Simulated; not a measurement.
System: AlNi, space group P4/mmm (No. 123).

Starting cell:
```
CELL_PARAMETERS angstrom
2.85993 0.00000 0.00000
0.00000 2.85993 0.00000
0.00000 0.00000 2.87002
ATOMIC_POSITIONS crystal
Al 0.00000 0.00000 0.00000
Ni 0.50000 0.50000 0.50000
```

How it was computed, with an electronic-structure code: energy, stress and cell of a relaxed crystal along a series of strains, atoms and what the cell freedom names relaxed within the symmetry; plane waves with PAW datasets, Γ-centred k mesh; energies extrapolated to zero smearing. Level: r2SCAN, no spin polarisation.

- wave cutoff: 500 eV
- k mesh: 18×18×18
- occupations: Gaussian
- smearing width: 0.1 eV
- strain kind: biaxial in the ab plane
- cell freedom: length and tilt of c free

Predict the energy change against strain. The strain takes the values −3, −2, −1, 0, 1, 2, 3 %.

The energy rises on both sides of the starting structure, which is therefore a minimum along this path. The energy change is 12.58 meV/atom at strain −3 % and 12.45 meV/atom at 3 %; the lowest computed point is at strain 0 % (0.00 meV/atom). The solid is metallic at every point.

| strain (%) | energy change (meV/atom) |
| --- | --- |
| −3 | 12.58 |
| −2 | 5.45 |
| −1 | 1.37 |
| 0 | 0.00 |
| 1 | 0.97 |
| 2 | 5.18 |
| 3 | 12.45 |

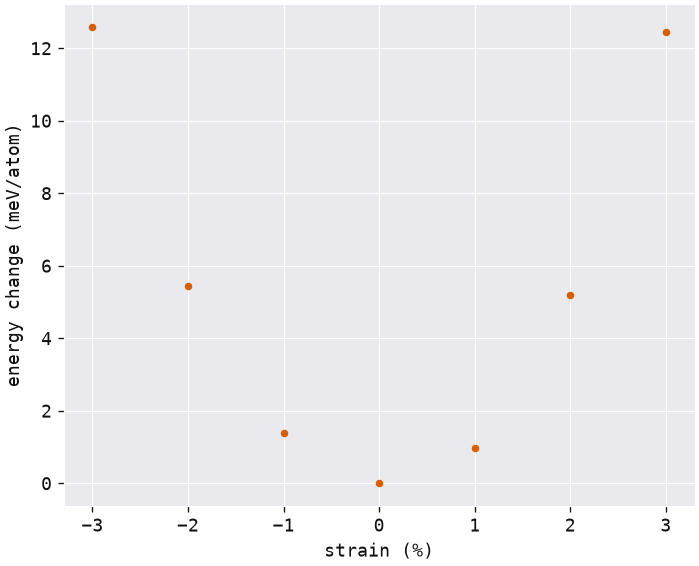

Keep in mind: given cell holds a small stress on this mesh; no spin polarisation, a magnetic state may lie lower.

Wall-clock times with 2 atoms in the input: r2SCAN single point, 14 s on one thread of Intel Xeon 6975P-C (Granite Rapids); r2SCAN cell relaxation (6 runs), 98 s to 2.4 min each on one thread of Intel Xeon at 2.7 GHz. The times give a sense of scale, and aren't a controlled comparison. The hosts were shared, so the times are rough. The program was a development build.
